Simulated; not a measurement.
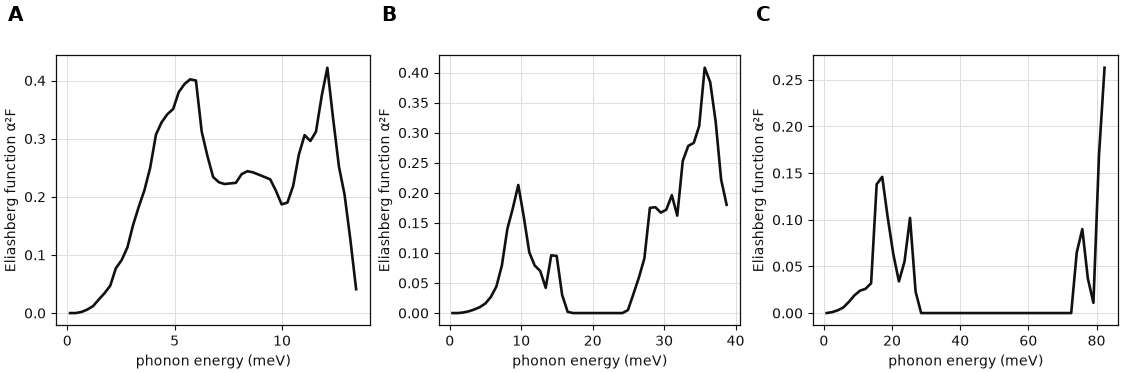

Each panel shows the Eliashberg function α²F against phonon energy for one of these solids: Al₂Pt, Fm-3m (No. 225), 17.5 Å³/atom; In, I4/mmm (No. 139), 27.4 Å³/atom; Ta₂C, P-3m1 (No. 164), 14.0 Å³/atom.

Calculation: plane-wave density functional theory, PAW datasets, Methfessel-Paxton smearing 0.2 eV: Eliashberg function alpha2F from a displaced supercell, averaged over each step of the axis. Level: PBE, no spin polarisation.

Question: Which panel belongs to which solid?

Answer: A is In (Eliashberg function α²F from 0.000 to 0.422); B is Al₂Pt (Eliashberg function α²F from 0.000 to 0.408); C is Ta₂C (Eliashberg function α²F from 0.000 to 0.263).

For Al₂Pt, limits of the calculation: no spin-orbit coupling, which matters for these elements; not converged in the fine mesh; small supercell, couplings not converged in it.

For In, limits of the calculation: no spin-orbit coupling, which matters for these elements; not converged in the fine mesh; small supercell, couplings not converged in it; unstable phonons are left out of the sums.

For Ta₂C, limits of the calculation: no spin-orbit coupling, which matters for these elements; not converged in the fine mesh; small supercell, couplings not converged in it.

Cost: 3 timed runs behind this (PBE phonon) needed 1.7 to 8.2 min of wall time each, on 8 threads of various Arm Neoverse and Intel Xeon processors. Launch command: `dft run input.yaml --threads 8 --pin off --max-ram 15360MiB --backend cpu --events-out ev --progress --plain --runs-dir out`. The hosts were shared, and the program was a development build.
